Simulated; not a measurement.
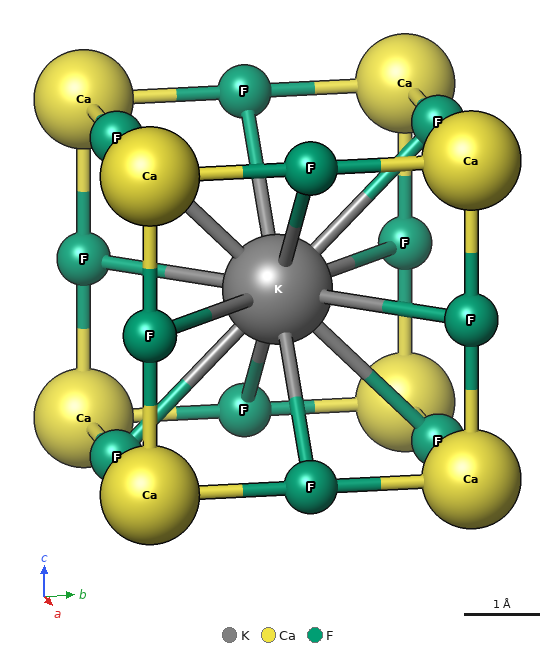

The starting point is crystalline KCaF$_{3}$ (built on the database structure type) at its r2SCAN-relaxed geometry. Style: ball-and-stick. Shown: the cell of the calculation, slightly off an axis.

These are results of DFT, HSE06, plane waves, PAW, not measurements. Set-up: plane-wave cutoff 420 eV; k-point mesh 4 × 4 × 4; occupations fixed; no spin polarisation.

The variant: The cell is strained by −3.9 % along c and none across it (volume −3.9 %). The atoms were relaxed with r2SCAN under that strain, and this is a single point on that geometry.

Input file:
```yaml
crystal:
  lattice:
    - [4.4160245713, 0.0, 0.0]
    - [0.0, 4.4160245713, 0.0]
    - [0.0, 0.0, 4.244682818]
  atoms:
    - { symbol: K, position: [0.5, 0.5, 0.5] }
    - { symbol: Ca, position: [0.0, 0.0, 0.0] }
    - { symbol: F, position: [0.0, 0.5, 0.0] }
    - { symbol: F, position: [0.0, 0.0, 0.5] }
    - { symbol: F, position: [0.5, 0.0, 0.0] }
kpoints:
  mp_grid: { grid: [4, 4, 4] }
  band_path:
    path:
      - [0.0, 0.0, 0.0]
      - [0.0, 0.5, 0.0]
      - [0.5, 0.5, 0.0]
      - [0.5, 0.5, 0.5]
      - [-0.5, -0.5, 0.489583]
    npoints: 1
hamiltonian:
  xc: hse06
scf:
  occupations: { method: fixed }
  n_extra_bands: 5
output:
  forces: true
  stress: true
  eigenvalues: true
```

Launched with:
```bash
dft run input.yaml --threads 4 --pin off --max-ram 4608MiB --backend cpu --events-out ev --progress --plain --runs-dir out
```

What is the effect?

Near-neighbour distances before and after: Ca–F 2.208 → 2.122 to 2.208 Å, F–K 3.123 → 3.063 to 3.123 Å. The space group (tolerance 0.01 Å) goes from Pm-3m (No. 221) to P4/mmm (No. 123). Energy change: +15.7 meV per atom. The pressure goes from 1.0 to 3.6 GPa. The principal stresses (compression positive) are 7.0 GPa along c and 1.9 GPa across it. All forces vanish by symmetry. The band gap goes from 8.38 to 8.57 eV.

The changed structure in the same view:

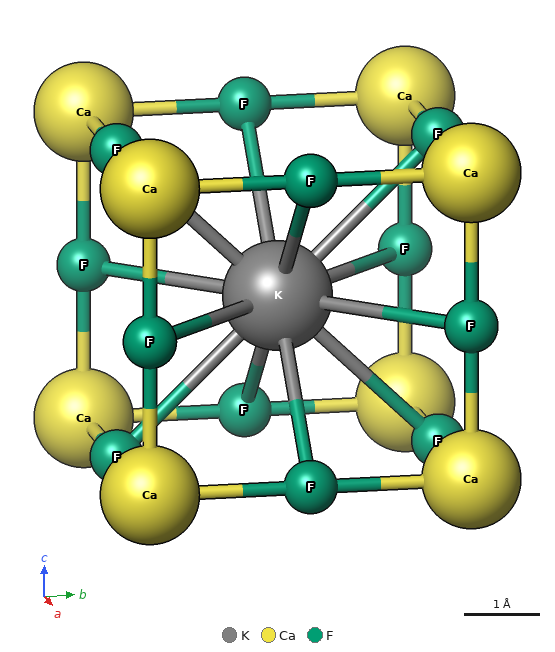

Of two timed runs behind this (HSE06 single point; inputs of 5 atoms), the shorter took 21 s of wall time and the longer 28 s, on 4 threads of Arm Neoverse V1. The hosts were shared, and the program was a development build.
